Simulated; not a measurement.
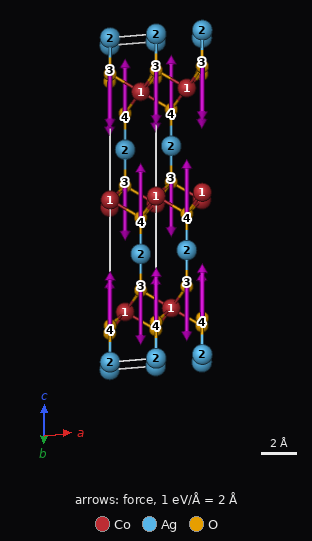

Starting geometry of solid CoAgO$_{2}$ (built on the database structure type) with the computed forces as purple arrows. Style: ball-and-stick. Shown: the conventional cell (3 times the calculation's cell), repeated 2 × 1 × 1 with one cell outlined, from a free direction. Lengths and directions refer to the drawn axes.

These are results of DFT, PBE, plane waves, PAW, not measurements. Set-up: plane-wave cutoff 420 eV; k-point mesh 8 × 8 × 8; occupations fermi dirac; smearing width 0.02 eV; no spin polarisation; cell and atoms relaxed; force threshold 0.005 eV/Å.

> What follows when this structure is relaxed?

It isn't relaxed: the largest force vector, on O atoms, is 1.59 eV/Å. The atoms end up moving mostly along the starting forces (cosine between the two patterns 1.00). The largest moves relative to the cell, 0.066 Å, are those of O3 and O4. O3 goes along −c. Ag and Co stay in place. The drawn cell changes as follows: a = b 3.030 → 2.891 Å (−4.6 %), c 18.759 → 18.642 Å (−0.6 %); the volume changes by −9.5 %. Near-neighbour distances that change, for instance: Ag2–Ag2 3.030 → 2.891 Å, Co1–O3 2.028 → 1.922 Å, Ag2–O3 2.101 → 2.154 Å. The space group stays R-3m (No. 166). Over 6 accepted moves (8 points after the start) the energy falls by 94.7 meV per atom. Largest force component: 1.6 eV/Å at the start, 0.00044 eV/Å at the end. The pressure goes from −14.37 to 0.00 GPa. The SCF was repeated twice at an unchanged geometry on a basis and grid sized afresh for the cell, which shifted the energy by 2.6 meV per atom at most. The run took 21 s on 2 threads of Arm Neoverse V2 (shared host), peak memory 0.47 GiB.
